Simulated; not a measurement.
# Run report: BN, single-point calculation (part 1 of 2)

The run: single-point calculation of BN (slab, 12 atoms in the cell). Method and program: DFT PBEsol, scalar-relativistic, plane waves, PAW, no spin polarisation.

The structure derives from a Materials Project entry. It belongs to a series of runs on one base structure; here: (1 0 1) slab cut from the bulk. Figures and captions count atoms from 1; the log counts them from 0 in places.

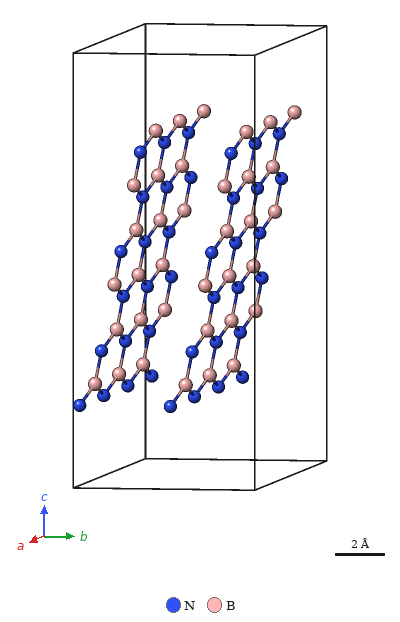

**Figure 1.** The structure as given in the input (ball-and-stick view of the 3 × 2 repeat of the cell, with the vacuum cut short, seen slightly off an axis).

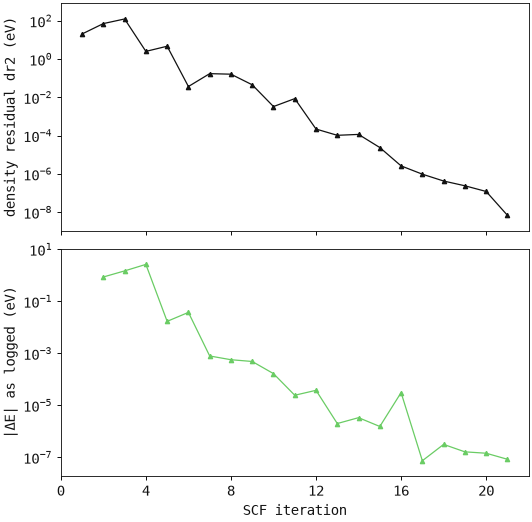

**Figure 2.** Convergence of the self-consistent field: density residual dr2 and size of the energy change against the SCF iteration. The residual falls unevenly and jumps up by a factor of two or more 3 times on the way down.

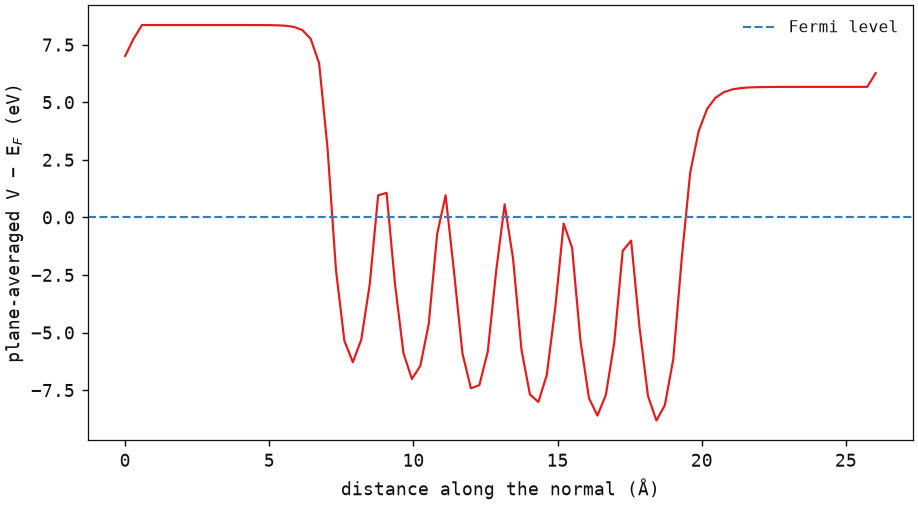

**Figure 3.** Plane average of the electrostatic potential energy of an electron across the cell, from the Fermi level. The vacuum level lies 5.67 eV above the Fermi level on the upper side and 8.35 eV on the lower.

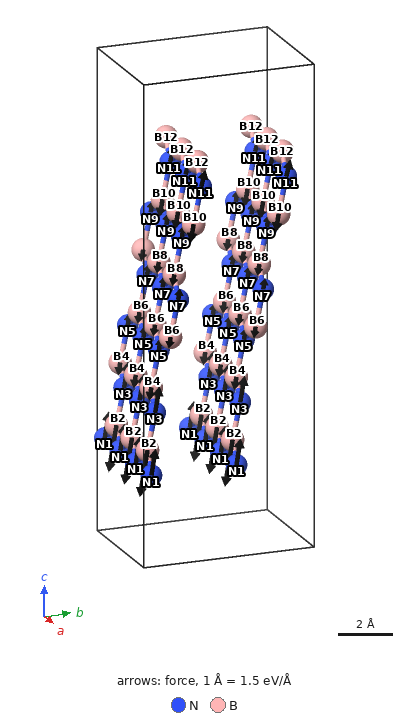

**Figure 4.** Forces on the atoms as black arrows (ball-and-stick view of the 3 × 2 repeat of the cell, with the vacuum cut short, seen slightly off an axis; atoms are numbered from 1 in the order of the input). The largest act on B2 (2.69 eV/Å); N1 (1.53 eV/Å); N3 (1.52 eV/Å); B10 (1.06 eV/Å), among others. The geometry is not a stationary point of this energy.

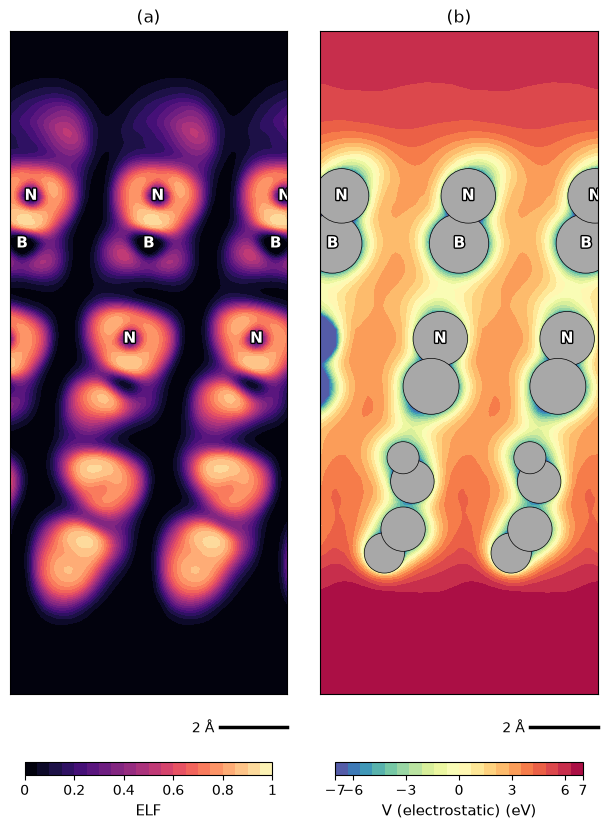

**Figure 5.** (a) electron localisation function; (b) electrostatic potential (local pseudopotential plus Hartree) felt by an electron on the (100) plane of the calculation cell, a cut from vacuum to vacuum. Grey discs, where drawn, cover atomic cores. Atoms in the plane: N and B. In a PAW calculation such maps are meaningful between the atoms, not at the nuclei.

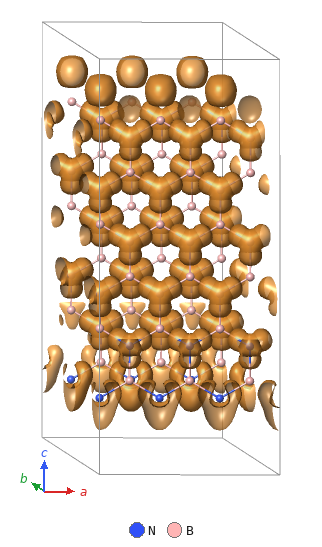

**Figure 6.** Isosurface of the electron localisation function at 0.75 (orange), seen slightly off an axis. Core shells and regions of very low density are left out. Sticks mark near contacts. Counts are for one cell; the picture repeats the cell along the surface. Profiles from the grid: B–N (1.45 Å): the ELF peaks at about 0.95 between the atoms, which marks a polar covalent bond.

The input that produced these results follows, with the program's output.

**The input**
```yaml
crystal:
  lattice:
    - [2.504194671, 0.0, 0.0]
    - [-1.2520973355, 3.5557880305, 0.0]
    - [0.0, 0.0, 26.3245147649]
  atoms:
    - { symbol: "N", position: [0.0405781401, 0.0811562803, 0.2849055364] }
    - { symbol: B, position: [0.5614564122, 0.1229128243, 0.3117811734] }
    - { symbol: "N", position: [0.6025756805, 0.2051513609, 0.3655681945] }
    - { symbol: B, position: [0.1234539525, 0.246907905, 0.3924438314] }
    - { symbol: "N", position: [0.1645732208, 0.3291464416, 0.4462308525] }
    - { symbol: B, position: [0.6854514928, 0.3709029856, 0.4731064895] }
    - { symbol: "N", position: [0.7265707611, 0.4531415222, 0.5268935105] }
    - { symbol: B, position: [0.2474490331, 0.4948980662, 0.5537691475] }
    - { symbol: "N", position: [0.2885683014, 0.5771366028, 0.6075561686] }
    - { symbol: B, position: [0.8094465734, 0.6188931469, 0.6344318055] }
    - { symbol: "N", position: [0.8505658417, 0.7011316835, 0.6882188266] }
    - { symbol: B, position: [0.3714441138, 0.7428882275, 0.7150944636] }
basis:
  ecutwfc: 420
kpoints:
  mp_grid: { grid: [11, 8, 1] }
hamiltonian:
  xc: pbesol
scf:
  occupations: { method: gaussian, width: 0.05 }
output:
  forces: true
  stress: true
  eigenvalues: true
  write_density: true
  write_potential: true
  elf: true
  volumetric_format: npy
efield:
  axis: 3
  dipole_correction: true
  ramp_width: 0.04
```

Command:
```bash
dft run input.yaml --threads 1 --pin off --max-ram 2560MiB --backend cpu --events-out ev --progress --plain --runs-dir out
```

**What the program printed**
```
Warning: crystal.symmetry: narrowed to the stabiliser of the k-point mesh — unitary ops 2 → 1; excluded 1 operation that carries a point of the 11×8×1 mesh (shift [0, 0, 0]) off the mesh (the run samples exactly the mesh kpoints.mp_grid names, as under crystal.symmetry.detect: false, and its converged state has the mesh's symmetry, not the crystal's; ε∞, the Born charges and the force constants of a linear response (`dielectric:` by the response, `phonons.method: dfpt`) are averaged over those of the crystal's operations that the state keeps within a tolerance, where `mesh_tensors`, `unaveraged_element` or `gamma_mean_max_change_ev_ang2` stands beside them; a row that `dielectric.field_direction` solves alone is averaged likewise, with nothing beside; a Γ-centred mesh of equal divisions is mapped onto itself by every operation and keeps the whole group, as does a half-shifted one under kpoints.further_shifts: images)
Engine: dft, x86_64-unknown-linux-gnu
Pseudopotentials: kind: paw
Pseudopotential: N, paw, valence charge 5, recommended cutoff 420 eV (normal), N.paw
Pseudopotential: B, paw, valence charge 3, recommended cutoff 420 eV (normal), B.paw
Functional definition: PBEsol
  exchange = pbesol_x
  correlation = pbesol_c
Crystal: 12 atoms, lattice volume = 234.404 Å³
Basis set: ecut = 420 eV, 4573 PW (Γ), exchange–correlation on 36×54×360 points (8 copies of the dense FFT grid, shifted against one another)
Bands: 36, of which v1, the nominal top of the filled ones, is band 24 counted from 1 (23 counted from 0)
Symmetry: 1 space group operations
k-points: 45 of 88 (time reversal used)
Non-local potential: N, projectors of the file, l = 0: 2, l = 1: 2, l = 2: 1
Non-local potential: B, projectors of the file, l = 0: 2, l = 1: 2, l = 2: 1
PAW form: soft (Blöchl's): semilocal exchange-correlation on the pseudo side does not see the compensation charge
PAW frozen core: N, regenerated for the run's functional, and the local potential with it (the file was generated under x = pbe(κ = 0.804, μ = 0.2195149727645171), c = pbe(β = 0.06672455060314922))
PAW frozen core: B, regenerated for the run's functional, and the local potential with it (the file was generated under x = pbe(κ = 0.804, μ = 0.2195149727645171), c = pbe(β = 0.06672455060314922))
PAW one-centre angular grid: N, 110 points (default); XC on 64 Gauss nodes
PAW one-centre angular grid: B, 110 points (default); XC on 64 Gauss nodes
Initial density: superposition of atomic densities (neutral atoms: chi_scale 0, normalization atom), corrected by the library's trained network
Initial wavefunctions: pseudopotential atomic-orbital guess
Functional: x = pbesol(κ = 0.804, μ = 0.12345679012345678), c = pbesol(β = 0.046)
```

Cost: the PBEsol single point behind this (12 atoms in its input) took 65 s on one thread of AMD EPYC 7R43 (Zen 3), with a peak memory of 0.61 GiB. The host was shared with other jobs. The program was a development build.
